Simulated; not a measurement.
Start from this file.

```yaml
crystal:
  lattice:
    - [2.46194, 0.00000, 0.00000]
    - [0.00000, 4.98373, 0.00000]
    - [0.00000, 0.00000, 4.20153]
  atoms:
    - { symbol: B, position: [0.50000, 0.00000, 0.50092] }
    - { symbol: N, position: [0.50000, 0.00000, 0.16578] }
    - { symbol: B, position: [0.50000, 0.50000, 0.00092] }
    - { symbol: N, position: [0.50000, 0.50000, 0.66578] }
    - { symbol: B, position: [0.00000, 0.00000, 0.00092] }
    - { symbol: N, position: [0.00000, 0.00000, 0.66578] }
    - { symbol: B, position: [0.00000, 0.50000, 0.50092] }
    - { symbol: N, position: [0.00000, 0.50000, 0.16578] }
```

> Describe what this structure looks like.

The material is BN. The symmetry is that of Fmm2 (No. 42), on a face-centred orthorhombic lattice. The cell has 8 atoms, namely 4 B, 4 N. The neighbours of B are three N in a trigonal planar arrangement at 1.41 Å. The N atoms are each bonded to three B in a trigonal planar arrangement at 1.41 Å. The contacts within bonding distance build BN layers parallel to (010).

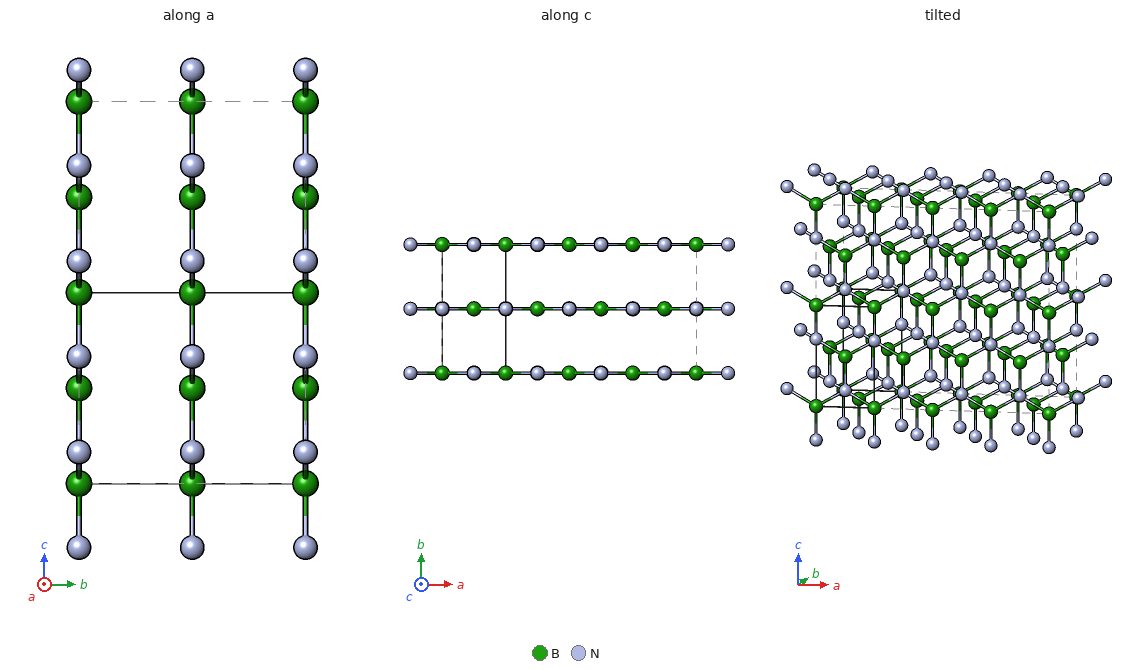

View along the a axis, along the c axis and slightly off an axis, drawn as a ball-and-stick model. The picture spans 4×1×2 cells, one conventional unit cell being drawn with solid lines. Some neighbours outside the box are added. Colours: boron green, nitrogen light blue.

It goes back to a structure listed in the Materials Project. It was relaxed with DFT PBEsol, scalar-relativistic, plane waves, PAW under a constraint or pressure on the cell, so some stress remains.

At this level of theory the cell isn't at rest (compressed, at 40 GPa), so its distances can differ from those at equilibrium, the more so the softer the solid.

The run behind this (2 atoms in its input) took 41 s of wall time on one thread (processor not recorded). The command was `dft run input.yaml --threads 1 --pin off --max-ram 1331MiB --backend cpu --events-out ev --progress --plain --runs-dir out`. The program was a development build.
